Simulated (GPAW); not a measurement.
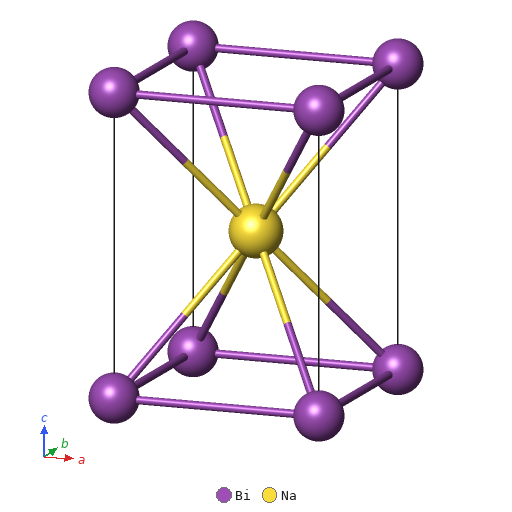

System: NaBi, space group P4/mmm (No. 123). The picture shows the conventional cell.

The given structure:
```
CELL_PARAMETERS angstrom
3.40520 0.00000 0.00000
0.00000 3.40520 0.00000
0.00000 0.00000 4.86714
ATOMIC_POSITIONS crystal
Bi 0.00000 0.00000 0.00000
Na 0.50000 0.50000 0.50000
```

Computed with GPAW 26.7.0: PAW DFT in plane waves, on a grid or in atomic orbitals, no spin polarisation; energies at scaled volumes of the given cell, shape and fractions fixed, counted from the fit's minimum, third-order Birch-Murnaghan fit. Level: PBE.

| setting | value |
| --- | --- |
| k mesh | 6×6×4 |
| occupations | Fermi–Dirac |
| smearing width | 0.05 eV |
| potentials | PAW data sets made by gpaw setup for the functional |
| wave cutoff | 800 eV |
| program settings | basis pw |

Describe the result: the energy and pressure against volume. The volume takes the values 26.53, 27.09, 27.65, 28.22, 28.78, 29.35, 29.91 Å³/atom.

A third-order Birch–Murnaghan fit gives V0 = 29.05 Å³/atom, B0 = 29.9 GPa and B′ = 4.4. The energy is 24.13 meV/atom at volume 26.53 Å³/atom and 2.25 meV/atom at 29.91 Å³/atom; the lowest computed point is at volume 28.78 Å³/atom (0.24 meV/atom), in a single well. The pressure falls from 3.32 GPa at volume 26.53 Å³/atom to −0.82 GPa at 29.91 Å³/atom, and changes sign near 29.06 Å³/atom.

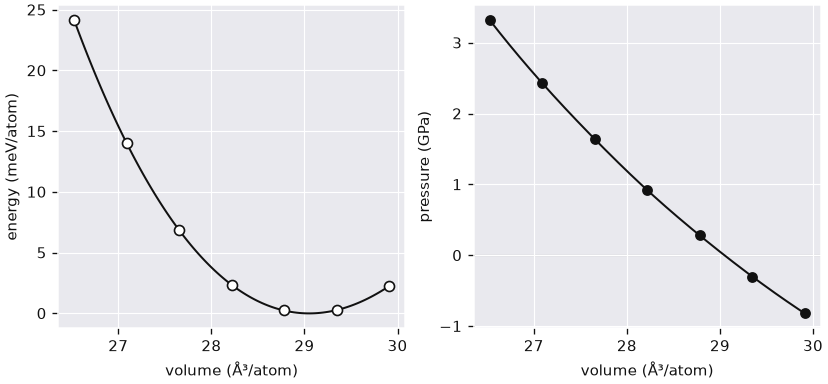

Caveats: spin-orbit coupling left out, heavy elements; shape and atomic fractions are frozen while scaling, which makes layered, chain and framework solids too stiff.

Run time: a run of the PBE equation of state behind this (2 atoms in its input) needed 3.2 min of wall time on one thread of Arm Neoverse V1. The host was shared with other jobs, which can slow a run.
